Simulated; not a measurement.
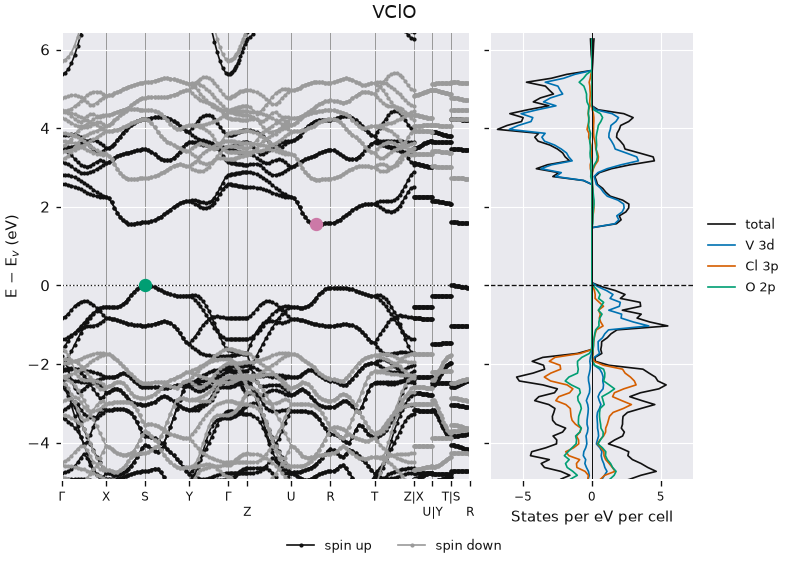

Band structure and density of states of VClO, space group Pmmn, 6 atoms in the cell. Level of theory: DFT PBE+U+D3(BJ), scalar-relativistic, plane waves, PAW, Ueff = 3.25 eV on V d, spin-polarised, 12×10×6 k mesh, 420 eV cutoff. Energies are counted from the top of the valence band. The partial curves are projected on Löwdin-orthogonalised atomic shells. Spin-down states are drawn negative.

The material is gapped. The gap along this path is 1.55 eV, from the valence-band top at S to the conduction-band bottom between U and R; the smallest direct gap, at S, is only slightly larger at 1.60 eV. The top filled level has spin up and the bottom empty one spin up. By projected weight, the top eV of the valence band is V 3d (65 %), O 2p (20 %) and Cl 3p (15 %); the bottom eV of the conduction band is V 3d (90 %). Both edges come from the same d shell, so this is a d–d gap. The two spin channels differ: the cell has a net moment of 4.0 μB, with spin up in the majority. Over the range shown, the centre of the V 3d weight lies 1.9 eV above the valence-band top, and about 30 % of the shell is filled. The centres of the two spins are 3.0 eV apart (the exchange splitting).

The run may have settled in a state above the lowest, so this need not be the ground state. The atoms aren't at rest in this cell (largest force 0.4 eV/Å), so the relaxed material can differ.

Timing: the PBE+U+D3(BJ) single point behind this (6 atoms in its input) took 8.4 min (wall time) on 2 threads of Arm Neoverse V1, with a peak memory of 3.9 GiB. Command: `dft run input.yaml --threads 2 --pin off --max-ram 5120MiB --backend cpu --events-out ev --progress --plain --runs-dir out`. The host was shared, and the program was a development build.
